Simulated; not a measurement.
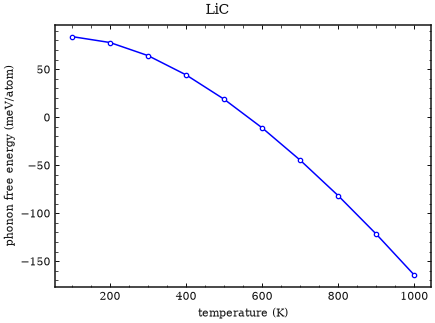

Plotted: phonon free energy against temperature for LiC, space group Immm (No. 71).

The given structure:
```
CELL_PARAMETERS angstrom
-1.78658 2.40230 2.65229
1.78658 -2.40230 2.65229
1.78658 2.40230 -2.65229
ATOMIC_POSITIONS crystal
Li 0.73858 0.23858 0.50000
Li 0.26142 0.76142 0.50000
C 0.13080 0.00000 0.13080
C 0.86920 0.00000 0.86920
```

Method: plane-wave density functional theory, PAW datasets, Gaussian smearing 0.05 eV: harmonic lattice thermodynamics at fixed volume from displacements in the supercell given; kB is Boltzmann's constant. Level: PBEsol, no spin polarisation.

PAW set soft_2; wave cutoff 420 eV; symmetry use detected; k mesh of unit cell 8×8×8; supercell (2, 2, 2).

From this curve and the settings, what does the calculation give for the phonon entropy and phonon heat capacity at the same points?

The phonon entropy rises from 0.297 kB/atom at temperature 100 K to 5.101 kB/atom at 1000 K. The phonon heat capacity rises from 0.722 kB/atom at temperature 100 K to 2.835 kB/atom at 1000 K.

```
temperature (K)  phonon entropy (kB/atom)  phonon heat capacity (kB/atom)
            100                     0.297                           0.722
            200                     1.161                           1.772
            300                     1.979                           2.233
            400                     2.655                           2.450
            500                     3.216                           2.575
            600                     3.693                           2.660
            700                     4.108                           2.722
            800                     4.475                           2.769
            900                     4.804                           2.806
           1000                     5.101                           2.835
```

Run time: the PBEsol phonon run behind this took 78 s (wall time) on 4 threads of Arm Neoverse V2, with a peak memory of 1.6 GiB. The command was `dft run input.yaml --threads 4 --pin off --max-ram 7168MiB --backend cpu --events-out ev --progress --plain --runs-dir out`. The host was shared, and the program was a development build.
